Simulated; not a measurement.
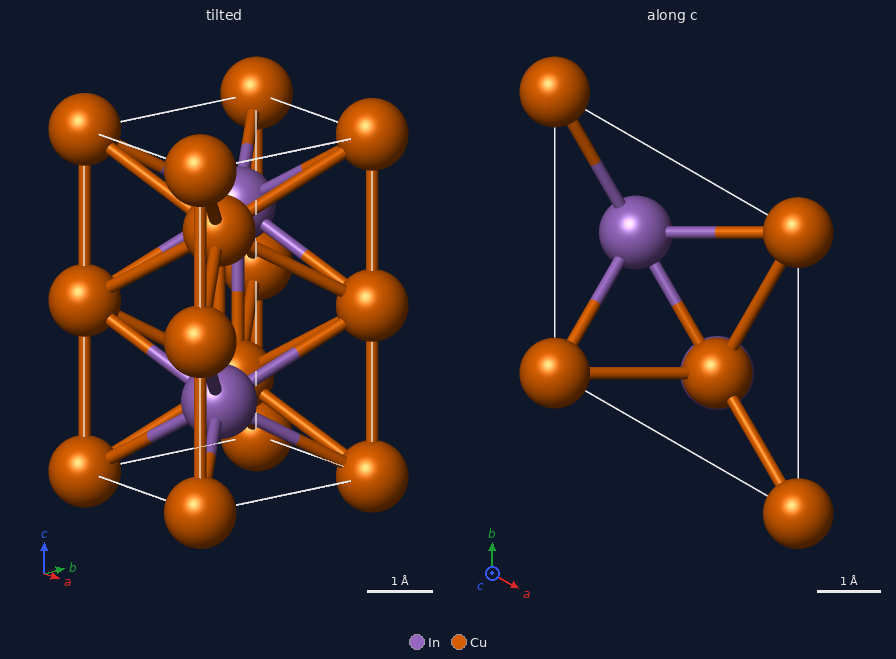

Ball-and-stick representation of a periodic structure, projected slightly off an axis and along the c axis. Atoms at the boundary of the conventional unit cell (the box) are drawn once for each face, edge or corner they touch. Cell: a = 4.48 Å, b = 4.48 Å, c = 5.36 Å, α = 90.00°, β = 90.00°, γ = 120.00°.

The model was built from a structure as deposited in the Crystallography Open Database. Earlier steps of the study may have refined or changed the cell and positions. The program was used for an electronic-structure calculation on it.

Question: Notes on the structure:

Answer: It has the composition InCu$_{2}$. It takes space group P6_3/mmc (No. 194) on a primitive hexagonal lattice. It belongs to the family called Ni₂In type. One cell contains 2 In, 4 Cu, 6 atoms in all. Each In atom has eleven Cu at about 2.6 to 2.9 Å around it. Cu takes two kinds of site: 2c with six Cu and five In (about 2.9 Å to Cu, 2.6 to 2.7 Å to In); 2a with eight Cu and six In (about 2.7 to 2.9 Å to Cu, 2.9 Å to In). The bonds build a three-dimensional framework.

Method used: DFT PBE, scalar-relativistic, plane waves, PAW. It ran with 420 eV cutoff, a 12×12×8 mesh of k-points, Gaussian smearing of 0.1 eV, no spin polarisation.

Question: Does it come out as a metal, or with a gap?

Answer: A metal: bands cross the Fermi level.

Question: Predict the Bader charges.

Answer: In +0.30 e; Cu -0.23 to -0.07 e.

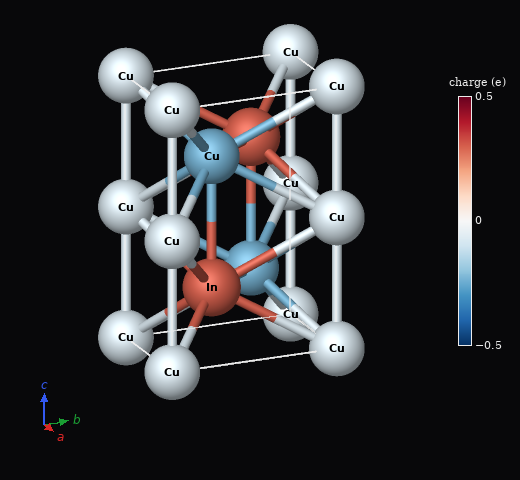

The atoms coloured by those charges. The run's cell of 6 atoms is drawn.

Question: Has the structure come to rest?

Answer: Yes. All forces vanish to within 0.01 eV/Å. The pressure is 0.0 GPa, close to zero.

Timing: the PBE single point behind this (6 atoms in its input) took 2.5 min of wall time on one thread of Intel Xeon at 2.7 GHz, with a peak memory of 0.87 GiB. Launch command: `dft run input.yaml --threads 1 --pin off --max-ram 2560MiB --backend cpu --events-out ev --progress --plain --runs-dir out`. The host was shared with other jobs. The program was a development build.
